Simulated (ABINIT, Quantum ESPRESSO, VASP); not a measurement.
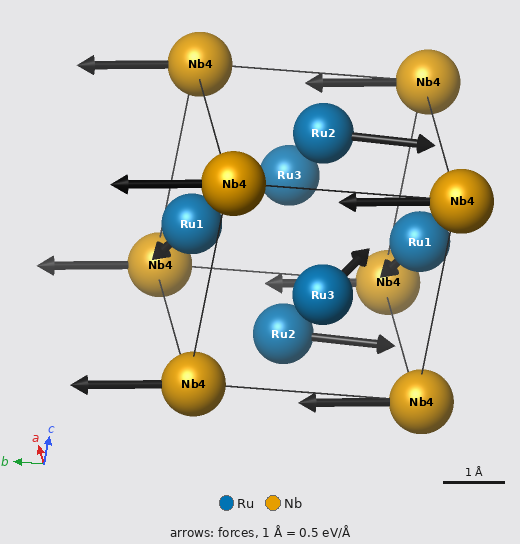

NbRu₃ (4 atoms) with its atoms moved off their places at random, by some hundredths of an ångström. The arrows are the forces from VASP (PBE potentials, release 64 Ru_pv, Nb_sv). The parent cell is a structure listed in the Materials Project. It needn't be the stable form of this composition.

```
Ru Nb
1.0
     3.88511    0.00000    0.00000
     0.00000    3.88511    0.00000
     0.00000    0.00000    3.88511
Ru Nb
3 1
Direct
  0.49800 0.99924 0.49832
  0.50526 0.50750 0.98944
  0.99409 0.49749 0.48951
  0.00130 0.97752 0.99696
```

The same cell was run in three programs or potential sets. Alike in all runs: functional PBE; k mesh 7 × 7 × 7 on the run's cell of 4 atoms; occupations fermi-dirac, width 0.05 eV; no spin polarisation; no spin-orbit coupling. The table gives the size of the force on each atom, with the net force on the cell removed.

| program | force on Ru1 (eV/Å) | force on Ru2 (eV/Å) | force on Ru3 (eV/Å) | force on Nb4 (eV/Å) |
| --- | --- | --- | --- | --- |
| VASP (PBE potentials, release 64 Ru_pv, Nb_sv) | 0.245 | 0.725 | 0.377 | 0.780 |
| ABINIT (JTH PAW PBE v2.0) | ? | ? | ? | ? |
| Quantum ESPRESSO (SSSP 1.3 efficiency) | 0.244 | 0.718 | 0.373 | 0.769 |

> Estimate the row of ABINIT (JTH PAW PBE v2.0).

0.239 eV/Å on Ru1, 0.693 eV/Å on Ru2, 0.368 eV/Å on Ru3 and 0.761 eV/Å on Nb4. The medians of the other rows are 0.244, 0.721, 0.375, 0.774 eV/Å.

> How well do the programs agree?

The force on Nb4, the largest, spans 0.761 to 0.780 eV/Å. Against the median force vectors, the rows deviate by 0.007 eV/Å rms as a rule, and ABINIT (JTH PAW PBE v2.0) most, by 0.016 eV/Å. With one functional throughout, the spread comes from potentials, basis sets and numerical settings. Deviations count direction as well as size.

Wall-clock times with 4 atoms in the input: PBE single point in Quantum ESPRESSO, 6.3 min on one thread of Arm Neoverse V2. The hosts were shared with other jobs. The version of Quantum ESPRESSO was 7.5.
